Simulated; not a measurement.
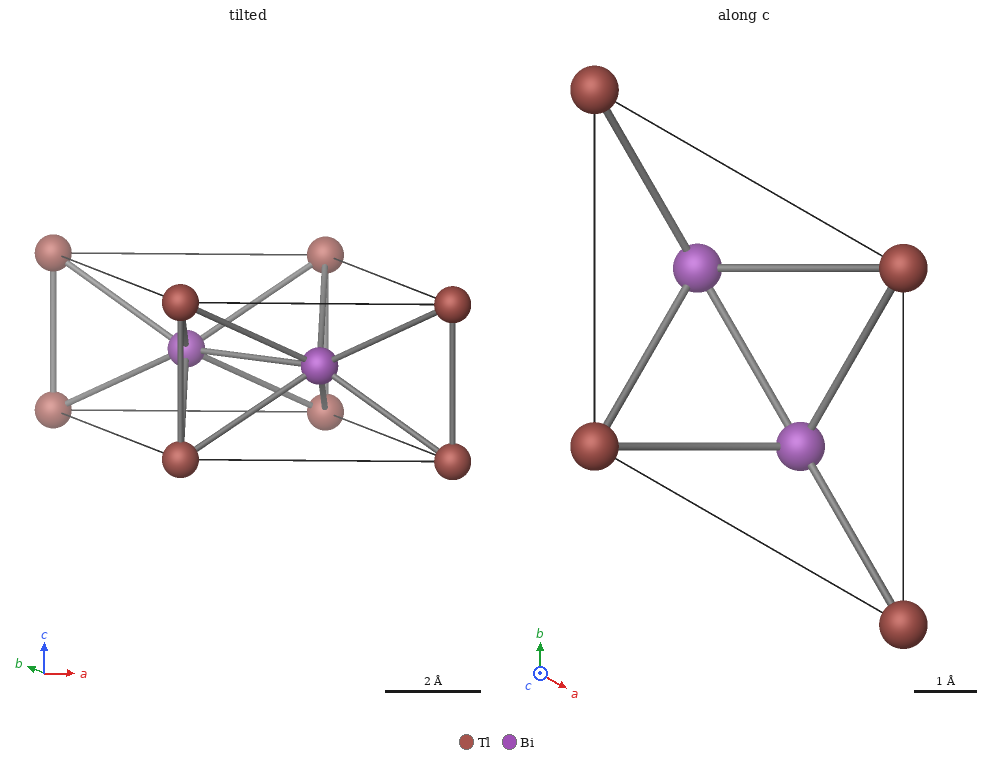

We look at a ball-and-stick model of the crystal slightly off an axis and along the c axis. Atoms at the boundary of the conventional unit cell (the box) are drawn once for each face, edge or corner they touch.

TlBi2, AlB₂ type, space group P6/mmm (No. 191), a = 5.765 Å, b = 5.765 Å, c = 3.395 Å, α = 90.00°, β = 90.00°, γ = 120.00°. It goes back to a structure listed in the Materials Project. Earlier steps of the study may have refined or changed the cell and positions. A calculation with the program used it as input.

This one geometry was computed with an electronic-structure code (DFT, plane waves, PAW) at four levels of theory: PBEsol, PBE, PBE with spin-orbit coupling and r2SCAN.

> Which level gives the highest pressure at this volume, and what does that say about its equilibrium volume?

Highest: PBE with spin-orbit coupling (0.8 GPa), which points to the largest equilibrium volume. Lowest, with the smallest volume: PBEsol (-2.6 GPa). Levels within 0.5 GPa of each other can't be told apart.

> How does the band gap change with the level of theory?

All levels give a metal.

> Collect the results in a table.

| level | cutoff (eV) | k-mesh of the run's cell | gap (eV) | pressure (GPa) |
| --- | --- | --- | --- | --- |
| PBEsol | 420 | 9×9×12 | metal | -2.6 |
| PBE | 420 | 9×9×12 | metal | 0.0 |
| PBE with spin-orbit coupling | 420 | 9×9×12 | metal | 0.8 |
| r2SCAN | 500 | 9×9×12 | metal | -0.7 |

Gaps are taken on the k-mesh or band path of each run.

Wall time of the runs with 3 atoms in the input: PBE single point, 48 s; PBEsol single point, 49 s; r2SCAN single point, 91 s; PBE single point with spin-orbit coupling, 2.5 min. They ran on one thread (processor not recorded). The times give a sense of scale, and aren't a controlled comparison. The program was a development build.
